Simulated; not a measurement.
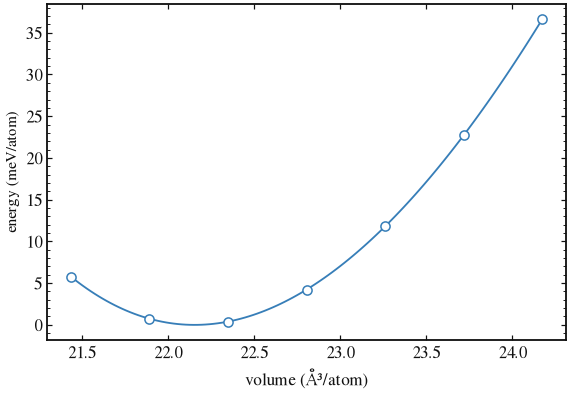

Computed with an electronic-structure code: plane-wave DFT, no spin polarisation; energies at scaled volumes of the given cell, shape and fractions fixed, counted from the fit's minimum, third-order Birch-Murnaghan fit. Level: LDA.

```tsv
setting	value
k mesh	8×8×8
occupations	Fermi–Dirac
smearing width	0.05 eV
potentials	built-in PAW
wave cutoff	420 eV
density cutoff	1680 eV
```

Cell as given: a = 6.943 Å, b = 6.943 Å, c = 6.943 Å, α = 33.58°, β = 33.58°, γ = 33.58°; 4 atoms.

**Figure.** Energy against volume for AlGaAs₂, space group R3m (No. 160).

A third-order Birch–Murnaghan fit gives V0 = 22.15 Å³/atom, B0 = 74.9 GPa and B′ = 4.5. The energy is 5.79 meV/atom at volume 21.44 Å³/atom and 36.59 meV/atom at 24.17 Å³/atom; the lowest computed point is at volume 22.35 Å³/atom (0.39 meV/atom), in a single well.

Note: the atomic fractions, and in a volume scan the shape, are frozen while scaling, which makes layered, chain and framework solids too stiff.

The LDA equation of state behind this (4 atoms in its input) took 35 s on 2 threads of Intel Xeon 6975P-C (Granite Rapids). The host was shared, and the program was a development build.
